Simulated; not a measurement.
ScGa$_{3}$. A set of calculations on one system.

Space group Pm-3m.

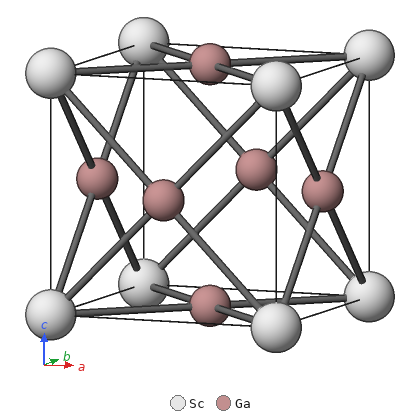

The conventional cell.

Input file:

```
crystal:
  lattice:
    - [4.095, 0.0, 0.0]
    - [0.0, 4.095, 0.0]
    - [0.0, 0.0, 4.095]
  atoms:
    - { symbol: Sc, position: [0.0, 0.0, 0.0] }
    - { symbol: Ga, position: [0.0, 0.5, 0.5] }
    - { symbol: Ga, position: [0.5, 0.0, 0.5] }
    - { symbol: Ga, position: [0.5, 0.5, 0.0] }
basis:
  ecutwfc: 500
  fft_grid_basis: typed
kpoints:
  mp_grid: { grid: [8, 8, 8] }
hamiltonian:
  xc: pbe
  pseudopotentials: { kind: paw }
scf:
  occupations: { method: gaussian, width: 0.05 }
output:
  forces: true
  stress: true
  eigenvalues: true
  bader: true
  write_density: true
  volumetric_format: npy
  elf: true
```

Run with:

```sh
dft run input.yaml --threads 1 --pin off --max-ram 2560MiB --backend cpu --events-out ev --progress --plain --runs-dir out
```

The picture shows the conventional cell (a = 4.09 Å, b = 4.09 Å, c = 4.09 Å, α = 90.00°, β = 90.00°, γ = 90.00°).

Theory: DFT PBE, scalar-relativistic, plane waves, PAW.

Core electrons are frozen (PAW), so the maps are meaningful between the atoms, not at the nuclei.

### 1. Bonding charge

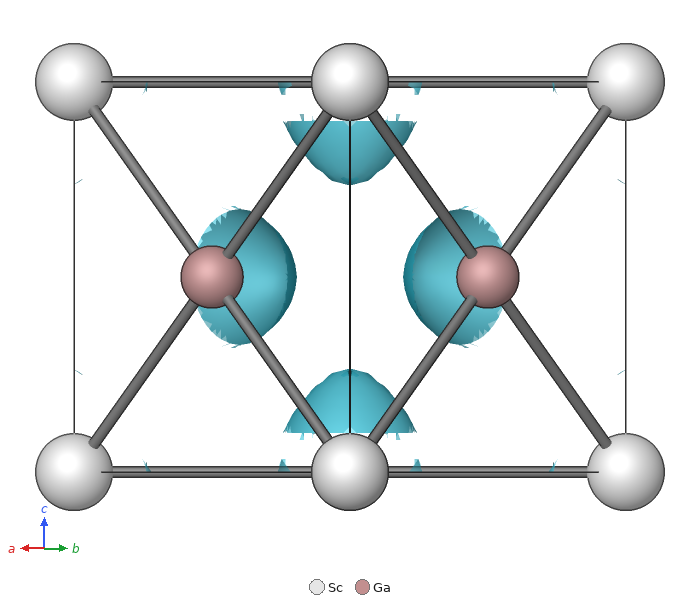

Density of the crystal less the sum of free-atom densities: cyan surfaces at −0.03, none at +0.03 e/Å³, in the conventional cell seen along [110] (the regions close to the nuclei are left out). Cores are masked to 1.0 Å (Sc) and 0.8 Å (Ga).

Read the map: where is density gained and where lost?

Ga–Ga (2.90 Å): Δρ is +0.02 e/Å³ at the midpoint. Ga–Sc (2.90 Å): Δρ is +0.011 e/Å³ at the midpoint. Over the whole cell, outside the masked cores, the largest gain, 0.03 e/Å³, lies 1.5 Å from a gallium nucleus, and the largest loss lies at the edge of the masked core of Ga. The rearranged charge, half the integral of |Δρ|, is about 0.16 e an atom. Bader charges: Sc +1.31 and Ga −0.44 e. Among metals such charges hang on how the charge between the atoms is shared out.

### 2. States by energy

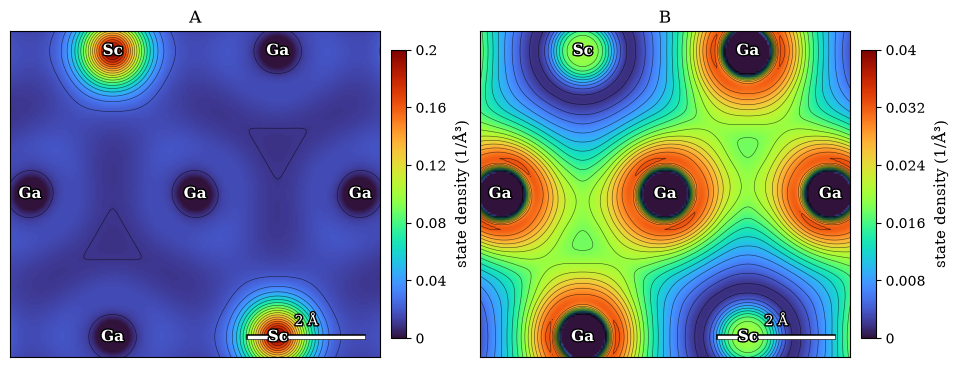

ScGa$_{3}$: densities of the states in two energy windows, on the (111) plane of the conventional cell.

Match the panels to the energy ranges (zero at the Fermi level): −11.0 to −7.3 eV and 0.0 to +1.2 eV.

Panel A: 0.0 to +1.2 eV, the empty states just over the Fermi level, mainly Ga 4p (40 %), Sc 3d (40 %) and Ga 4s (20 %).
Panel B: −11.0 to −7.3 eV, the lower third of the occupied valence band, mainly Ga 4s (50 %) and Ga 4p (40 %).
The characters are Löwdin shares on a minimal set of atomic orbitals. At the bottom of an sp band the diffuse p orbitals of such a set take a share of s-like charge between the atoms, so the p share there is overstated.

### 3. Change of volume

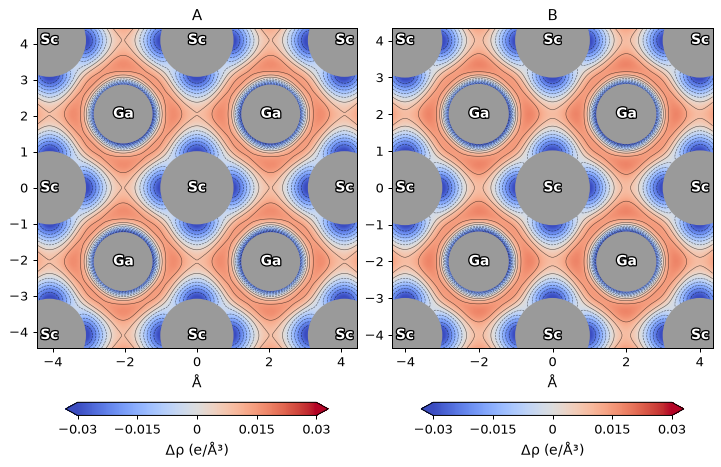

ScGa$_{3}$: deformation density on the (100) plane of the conventional cell at two volumes, with the same fractional coordinates and one colour scale. Grey discs cover the cores. Panel B has 94 % of the volume of panel A.

What changes between the database cell and the scaled one?

From A to B, Ga–Sc goes from 2.90 to 2.84 Å, and Δρ at its midpoint stays at +0.011 e/Å³.
The pressure is 1.6 GPa in A and 7.3 GPa in B.
The rearranged charge is 0.16 e an atom in A and 0.16 e in B.

### 4. Moving an atom

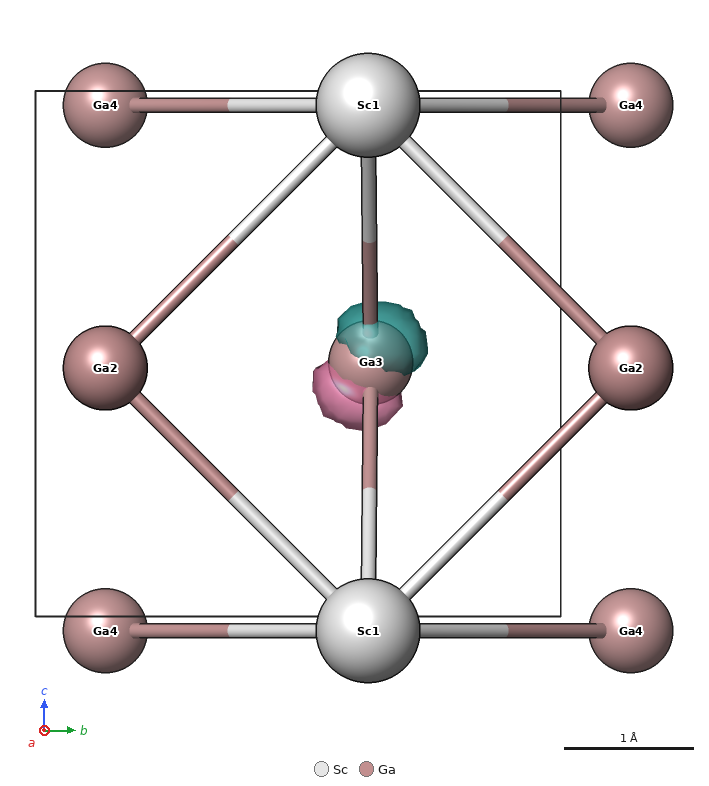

ScGa$_{3}$: one atom of the 4-atom cell (and its periodic copies) was moved a little. Density after less density before, teal at +1.5 and pink at −1.5 e/Å³, seen along the a axis; cell a = 4.09 Å, b = 4.09 Å, c = 4.09 Å, α = 90.00°, β = 90.00°, γ = 90.00°. The lobes lie largely inside the PAW sphere, where the density is a smoothed one.

Which atom moved, and which way?

Ga3 moved towards the teal lobe, up and to the right in the picture. In the run the shift was 0.05 Å roughly along [1 1 2] in the axes of the cell drawn.

How much does the computed force on the atom change?

The force on it changes by 0.24 eV/Å along the move, against it: a stiffness of about 4.7 eV/Å² for this sublattice shift.

### 5. Another level of theory

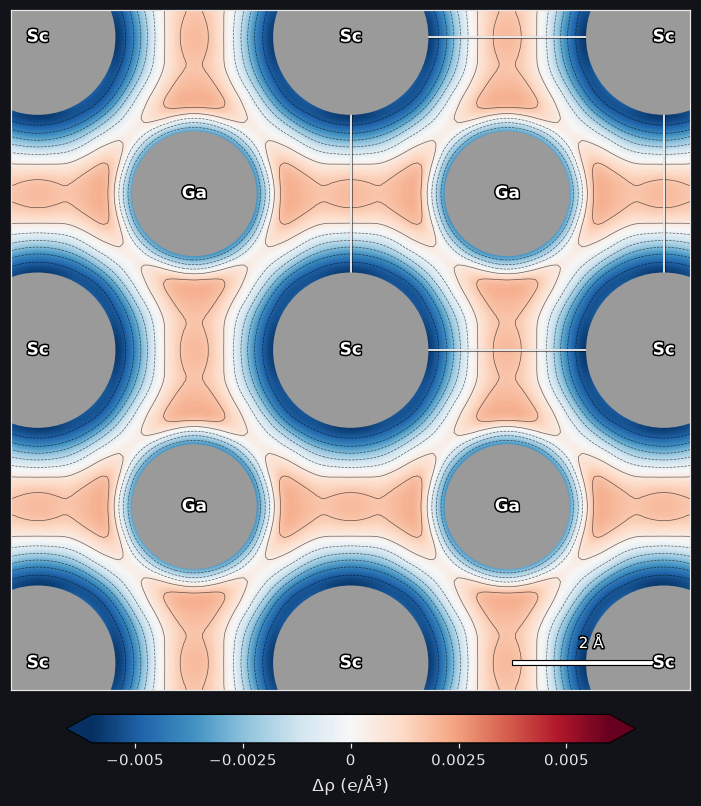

ScGa$_{3}$: difference of two self-consistent densities at the same geometry, ρ(r2SCAN) − ρ(PBE), on the (100) plane of the conventional cell. Grey discs cover the cores, where the PAW densities can't be compared. Cores are masked to 1.0 Å (Sc) and 0.8 Å (Ga).

Both runs: unnamed code, scalar-relativistic, plane waves and PAW, same cutoff, k-points and PAW files (made with PBE).

How does the change of level move the electrons?

Against PBE, and outside the masked cores, the largest gain, 0.004 e/Å³, lies 1.7 Å from a gallium nucleus and 1.9 Å from a scandium one, and the largest loss, 0.007 e/Å³, lies 0.9 Å from a gallium nucleus.
- Bader charges are Sc +1.31 and Ga −0.44 e with PBE and Sc +1.42 and Ga −0.47 e with r2SCAN. Among metals such charges hang on how the charge between the atoms is shared out.
- At this volume the pressure is 2 GPa with PBE and −1 GPa with r2SCAN.

### 6. Putting it together

The two pressures give a mean stiffness −ΔP/Δln V of about 91 GPa over this range, with the atoms held at their fractional positions.

Cost: 5 timed runs behind this (inputs of 4 atoms) took 8.5 s to 2.6 min of wall time each (median 32 s), on one thread of Arm Neoverse N1. The hosts were shared with other jobs. The program was a development build.
